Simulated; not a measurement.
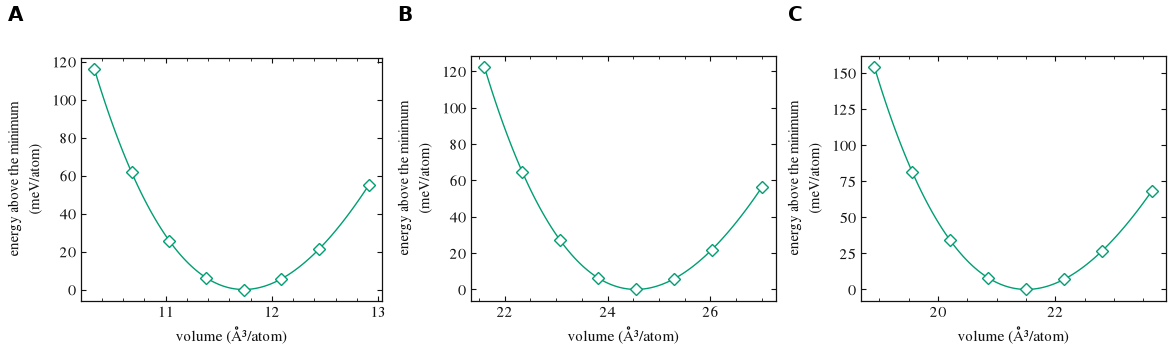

Each panel shows the energy above the minimum against volume for one of these solids: AlNi, P4/mmm (No. 123); Sb₂Ru, Pnnm (No. 58); ZrSnTe, P4/nmm (No. 129).

Method: third-order Birch-Murnaghan fit to density functional energies at scaled volumes of the given relaxed cell, shape and atoms relaxed at each volume (as far as symmetry leaves them free); energies count from the fitted minimum; plane waves with PAW datasets, Γ-centred k mesh. Level: r2SCAN, no spin polarisation.

**Which panel belongs to which solid?**

A is AlNi (energy above the minimum from 0.0 meV/atom to 116.3 meV/atom, V0 11.74 Å³/atom, B0 177 GPa); B is ZrSnTe (energy above the minimum from 0.0 meV/atom to 122.3 meV/atom, V0 24.55 Å³/atom, B0 87.6 GPa); C is Sb₂Ru (energy above the minimum from 0.0 meV/atom to 154.1 meV/atom, V0 21.5 Å³/atom, B0 124 GPa).

For AlNi, limits of the calculation: no spin polarisation, a magnetic state may lie lower.

For Sb₂Ru, limits of the calculation: a crossing between the sampled k points may be missed.

Cost: 24 of the runs behind this (inputs of 2 to 6 atoms) needed 37 s to 5.7 min of wall time each (median 2.2 min), on 1 to 2 threads of various AMD EPYC, Arm Neoverse and Intel Xeon processors. The hosts were shared, and the program was a development build.
